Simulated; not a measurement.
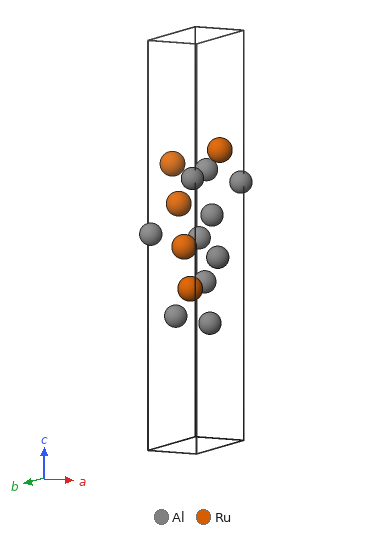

View from a general direction, drawn as a spheres-only model. Atoms at the boundary of the simulation cell (the box) are drawn once for each face, edge or corner they touch. Cell: a = 3.121 Å, b = 4.755 Å, c = 25.710 Å, α = 90.00°, β = 90.00°, γ = 109.16°.

Caption:

- The formula is Al2Ru.
- Cell content: 8 Al, 4 Ru, that is 4 formula units.

The structure was taken from a structure based on an entry of the Materials Project, from which, or from its relaxed cell, a slab was cut. The atoms were relaxed in a fixed cell with DFT PBEsol, scalar-relativistic, plane waves, PAW.

The PBEsol relaxation behind this (12 atoms in its input) took 12 min on one thread of virtual AMD Turin (Zen 5), with a peak memory of 1 GiB. The host was shared, so the time is rough. The program was a development build.
